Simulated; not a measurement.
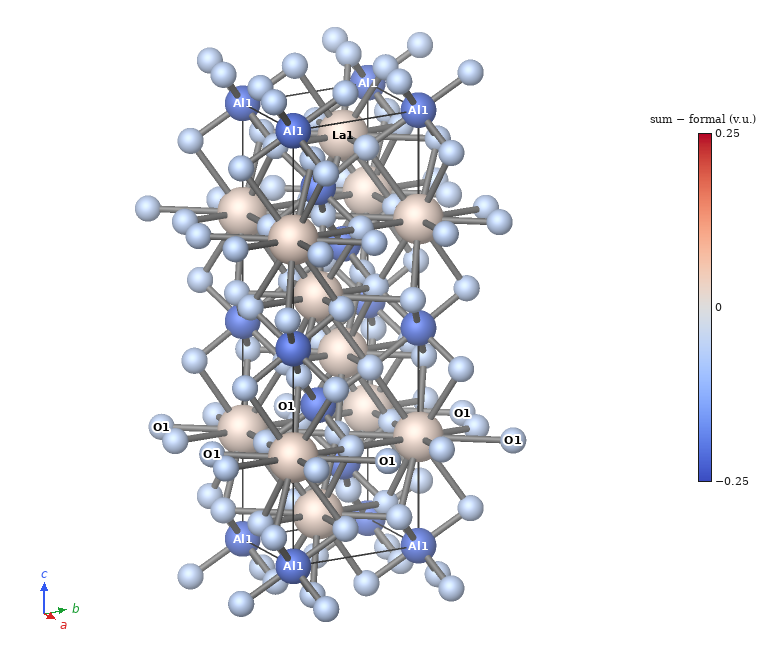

Atoms of LaAlO3 (R-3c, No. 167) coloured by their computed bond-valence sum less the size of their formal valence (view slightly off an axis).

Bond valence s = exp((R0 − d)/b), R0 fitted to published crystal structures with b = 0.37 Å, summed over all anions within 5 Å; R0 in Å: La3+–O 2.164; Al3+–O 1.637.

Source of the atomic positions: the end point of a relaxation with DFT, PBE, plane waves, PAW.

```
CELL_PARAMETERS angstrom
5.41311 0.00000 0.00000
-2.70656 4.68789 0.00000
0.00000 0.00000 13.19309
ATOMIC_POSITIONS crystal
La 0.33333 0.66667 0.91667
La 0.33333 0.66667 0.41667
Al 0.00000 0.00000 0.00000
Al 0.33333 0.66667 0.16667
O 0.53890 0.53890 0.25000
O 0.00000 0.46110 0.25000
O 0.46110 0.00000 0.25000
O 0.12777 0.79444 0.08333
O 0.20556 0.33333 0.08333
O 0.66667 0.87223 0.08333
La 0.00000 0.00000 0.25000
La 0.00000 0.00000 0.75000
Al 0.66667 0.33333 0.33333
Al 0.00000 0.00000 0.50000
O 0.20556 0.87223 0.58333
O 0.66667 0.79444 0.58333
O 0.12777 0.33333 0.58333
O 0.79444 0.12777 0.41667
O 0.87223 0.66667 0.41667
O 0.33333 0.20556 0.41667
La 0.66667 0.33333 0.58333
La 0.66667 0.33333 0.08333
Al 0.33333 0.66667 0.66667
Al 0.66667 0.33333 0.83333
O 0.87223 0.20556 0.91667
O 0.33333 0.12777 0.91667
O 0.79444 0.66667 0.91667
O 0.46110 0.46110 0.75000
O 0.53890 0.00000 0.75000
O 0.00000 0.53890 0.75000
```

Site labels: La1 at 0.333, 0.667, 0.917; Al1 at 0.000, 0.000, 0.000; O1 at 0.539, 0.539, 0.250.

Q: Which site departs most from its formal valence?

A: Al1, whose sum is 2.80 against 3: by this sum it is underbonded.

Q: Give the sums of all sites.

A:
```tsv
site	x, y, z	formal valence	bond-valence sum	difference
La1	0.333, 0.667, 0.917	+3	3.03	0.03
Al1	0.000, 0.000, 0.000	+3	2.80	-0.20
O1	0.539, 0.539, 0.250	−2	1.94	-0.06
```

Q: Is the structure strained by this measure?

A: The global instability index (root mean square of the differences over all atoms) is 0.10 v.u.: moderate strain, common in real structures. Cells relaxed with PBE tend to have slightly long bonds, which would lower such sums; a cell held at other lengths needn't follow.

Run time: the PBE relaxation behind this (10 atoms in its input) took 17 s of wall time on 4 threads of Arm Neoverse V1, with a peak memory of 0.54 GiB. Launch command: `dft run input.yaml --threads 4 --pin off --max-ram 7372MiB --backend cpu --events-out ev --progress --plain --runs-dir out`. The host was shared, and the program was a development build.
